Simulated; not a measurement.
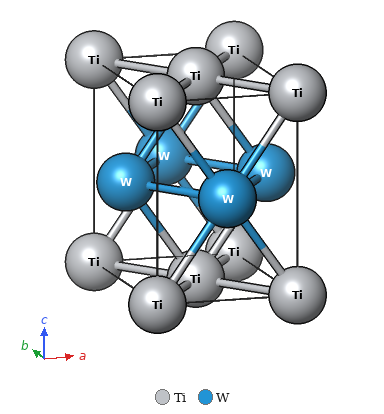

An orthographic ball-and-stick view of the structure, slightly off an axis. The wireframe shows the conventional unit cell. Cell: a = 3.18 Å, b = 4.54 Å, c = 4.48 Å, α = 90.00°, β = 90.00°, γ = 90.00°.

The starting point was a structure listed in the Materials Project. Earlier steps of the study may have refined or changed the cell and positions. The program was used for an electronic-structure calculation on it.

State composition, symmetry and coordination.

Answer. Composition: TiW. The structure has Cmmm (No. 65) symmetry and a base-centred orthorhombic lattice. The cell has 4 atoms, namely 2 Ti, 2 W. Ti bonds to four W and four Ti in a cubic arrangement (about 2.7 Å to W, 2.8 Å to Ti). About every W there are four Ti and four W in a cubic arrangement (about 2.7 Å to Ti, 2.8 Å to W). Some metal-metal contacts may not be counted. The bonds build a three-dimensional framework.

All computed values are from DFT r2SCAN, scalar-relativistic, plane waves, PAW. Settings: plane waves up to 500 eV, k-points about 0.15 Å⁻¹ apart, Gaussian smearing of 0.1 eV, no spin polarisation.

What is the band gap, if any?

Answer. No gap: in this calculation bands cross the Fermi level.

List the Bader charges.

Answer. Ti +1.02 e; W -1.02 e.

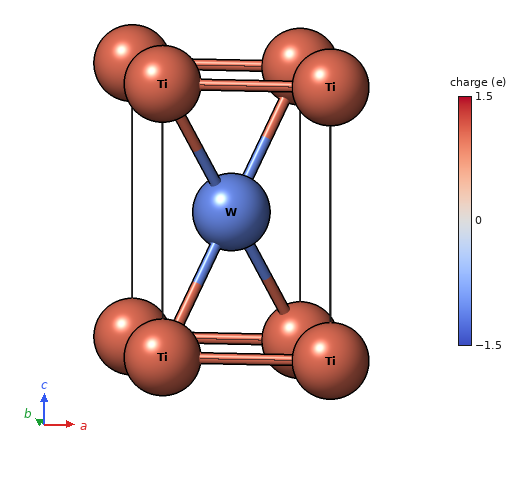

The atoms coloured by those charges. The run's cell of 2 atoms is drawn, so axes and origin can differ from the first picture.

Does the calculation find this structure at rest?

Answer. No. All forces vanish to within 0.01 eV/Å. The pressure is -2.3 GPa, so the cell would contract.

Cost: the r2SCAN single point behind this (2 atoms in its input) took 66 s (wall time) on one thread of Intel Xeon Platinum 8559C (Emerald Rapids). Command: `dft run input.yaml --threads 1 --pin off --max-ram 2560MiB --backend cpu --events-out ev --progress --plain --runs-dir out`. The host was shared, so the time is rough. The program was a development build.
